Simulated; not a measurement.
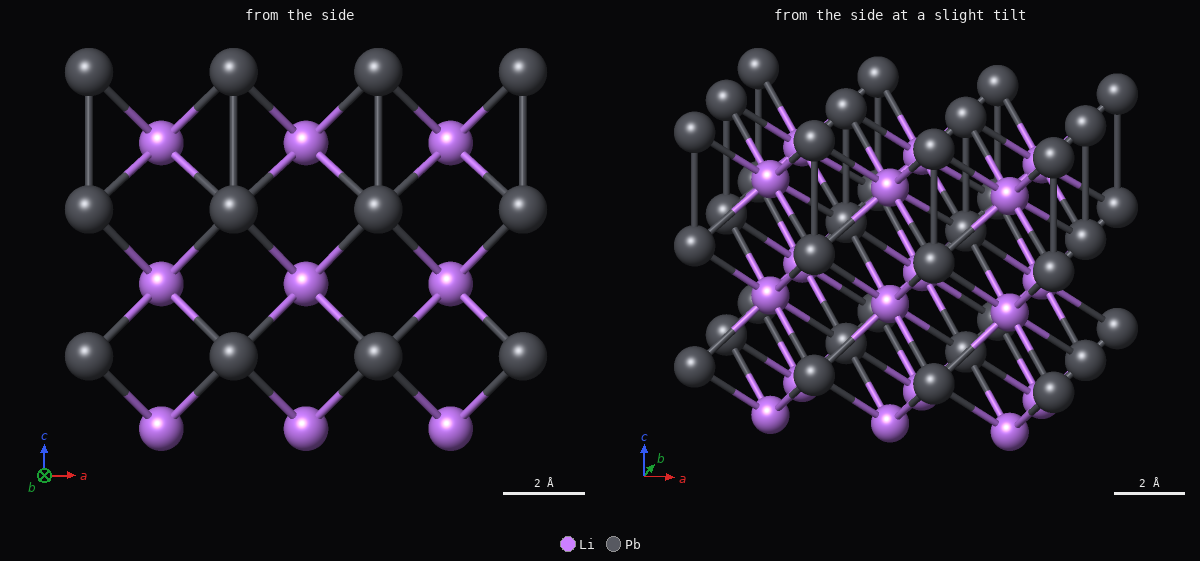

A ball-and-stick picture of a periodic slab, seen from the side and from the side at a slight tilt. The surface normal points up in side views; the vacuum is left out. 3×2 cells are drawn in the plane, with atoms at the edges repeated.

The cell holds 3 Li, 3 Pb. The slab was cut from bulk LiPb (Pm-3m).

Are the two faces alike, and what ends them?

The top face ends in Pb, the bottom face in Li. The faces differ, so the slab can carry a dipole.

How far does the slab extend along the normal?

About 9 Å from the lowest to the highest atom.

Give the sequence of planes from the top.

Six planes: Pb / Li / Pb / Li / Pb / Li.

What facet is shown?

(1 0 0).

Theory: DFT PBE, scalar-relativistic, plane waves, PAW. Numerical settings: a kinetic-energy cutoff of 420 eV, an 8×8×1 sampling of the Brillouin zone, Gaussian smearing of 0.1 eV, no spin polarisation.

What work functions does the calculation give?

3.85 eV at the top and 2.47 eV at the bottom.

Origin of the cell: a structure as deposited in the Crystallography Open Database, from which, or from its relaxed cell, a slab was cut. The atoms were relaxed in a fixed cell with DFT PBE, scalar-relativistic, plane waves, PAW, but for three held in place.

Cost: a run of the PBE relaxation behind this (6 atoms in its input) took 44 s of wall time on one thread (processor not recorded). The program was a development build.
